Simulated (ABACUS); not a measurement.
# TaS₂: 7 runs along one coordinate

System: TaS₂ (P-3m1, 3 atoms in the cell).
Method: Kohn-Sham DFT of a periodic cell, PBEsol, PseudoDojo NC SR 0.4.1 PBEsol standard, no spin polarisation (ABACUS 3.10.1).

The 7 runs differ only in the geometry, by an even scaling of the cell at fixed fractional positions. The structure derives from an entry of the Crystallography Open Database.

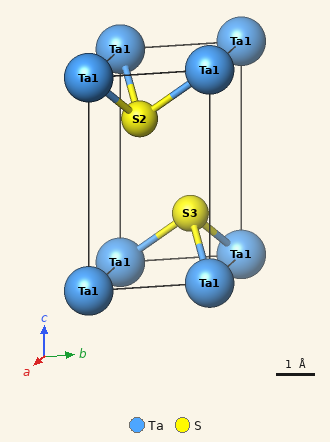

Figure 1. The structure of run 4 (ball-and-stick view of the cell of the calculation, seen slightly off an axis; atoms are numbered from 1 in the order of the input). An atom can appear more than once, as a periodic image.

### The input of run 4
```
INPUT_PARAMETERS
suffix              TaS2
calculation         scf
basis_type          pw
pseudo_dir          ./
symmetry            1
dft_functional      pbesol
ecutwfc             58
pseudo_rcut         7
nspin               1
nbands              17
ks_solver           dav
smearing_method     fd
smearing_sigma      0.00367493
scf_thr             1e-08
scf_nmax            100
mixing_type         broyden
mixing_beta         0.7
cal_force           1
cal_stress          1
kpar                4
```

### File STRU of run 4
```
ATOMIC_SPECIES
Ta 180.9479 Ta.upf
S 32.0600 S.upf

LATTICE_CONSTANT
1.8897261246

LATTICE_VECTORS
3.3500000000 0.0000000000 0.0000000000
-1.6750000000 2.9011851027 0.0000000000
0.0000000000 0.0000000000 5.8600000000

ATOMIC_POSITIONS
Direct

Ta
0.0
1
0.0000000000 0.0000000000 0.0000000000 1 1 1

S
0.0
2
0.6666666667 0.3333333333 0.7500000000 1 1 1
0.3333333333 0.6666666667 0.2500000000 1 1 1
```

### File KPT of run 4
```
K_POINTS
0
Gamma
9 9 5 0 0 0
```

Command:
```bash
OMP_NUM_THREADS=1 mpirun -np 4 abacus > log
```

Run 5 differs from it as follows:
```diff
-3.3500000000 0.0000000000 0.0000000000
--1.6750000000 2.9011851027 0.0000000000
-0.0000000000 0.0000000000 5.8600000000
+3.3721860770 0.0000000000 0.0000000000
+-1.6860930385 2.9203988090 0.0000000000
+0.0000000000 0.0000000000 5.8988090780
```

### Results, with one run withheld

| run | volume per atom (Å³) | free energy per atom, from the lowest run given (meV) | pressure (GPa) |
| --- | --- | --- | --- |
| 1 | 17.845 | 73.05 | 14.76 |
| 2 | 18.225 | 42.69 | 10.91 |
| 3 | 18.605 | 20.99 | 7.44 |
| 4 | 18.984 | 7.13 | 4.29 |
| 5 | 19.364 | ? | ? |
| 6 | 19.744 | 0.00 | −1.12 |
| 7 | 20.123 | 5.44 | −3.45 |

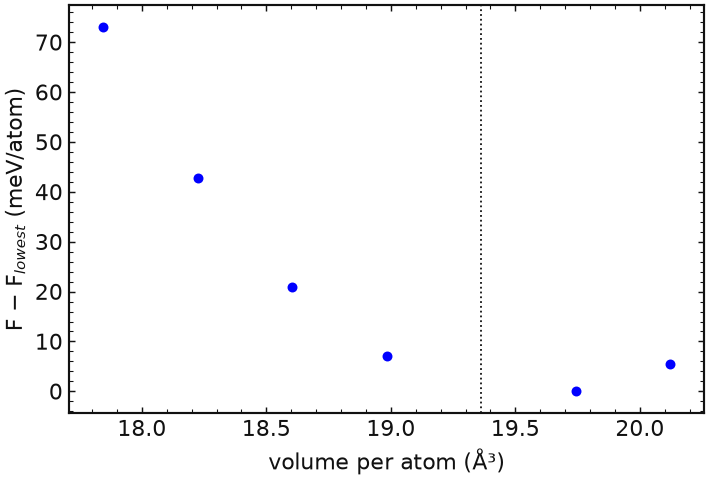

Figure 2. Free energy per atom of the runs given; the dotted line marks run 5.

What should run 5 give?

A cubic polynomial in V^(−2/3) (the Birch–Murnaghan form), fitted to the 6 runs given, misses them by at most 0.01 meV per atom. With x = V^(−2/3) − 0.14097 Å⁻², it reads F = 9.7818 + 6313.6 x + 9.6018e+05 x² + 1.6928e+05 x³ (meV per atom). At run 5 it gives 0.35 meV per atom, and the run itself gives 0.36. The slope of the fit gives a pressure −dF/dV of 1.46 GPa there, and the run prints 1.45 GPa. The fit has its minimum at 19.575 Å³ per atom, where V d²F/dV² gives 132 GPa. Cell shape and fractional positions are held, so this is the stiffness under even scaling; the relaxed bulk modulus wasn't computed and can be far lower in a crystal of layers, chains or molecules like this one.

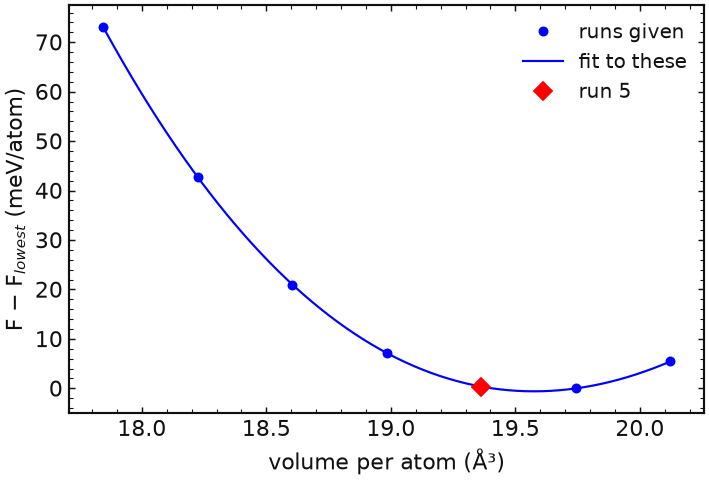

Figure 3. The fit and the withheld run.

### Some lines of the output (run 5)
```
[...]
                             Volume (A^3) = 58.0922
 E_Fermi        0.7635333193         10.3884037547
 E_Fermi        0.7250106736         9.8642762713
 E_Fermi        0.7587844213         10.3237916833
 E_Fermi        0.7512251179         10.2209420847
 E_Fermi        0.7511251388         10.2195817994
 E_Fermi        0.7515899088         10.2259053193
 E_Fermi        0.7516389368         10.2265723796
 E_KS(sigma->0) -174.4692360661      -2373.7757362054
 E_Fermi        0.7516384260         10.2265654290
 final etot is -2373.7834145 eV
 EFERMI = 10.226565429 eV
 TOTAL-PRESSURE: 14.490552 KBAR
 !FINAL_ETOT_IS -2373.7834144729322361 eV
```

Notes: Spin–orbit coupling is left out, which matters for Ta. The cell holds an odd number of electrons but the run has no spin polarisation, so a band is left half filled.

Cost: 7 timed runs behind this (PBEsol equation of state; inputs of 3 atoms) needed 5 to 6.7 s of wall time each (median 5.8 s), on 4 MPI ranks of Intel Xeon 6975P-C (Granite Rapids). The hosts were shared, so the times are rough.
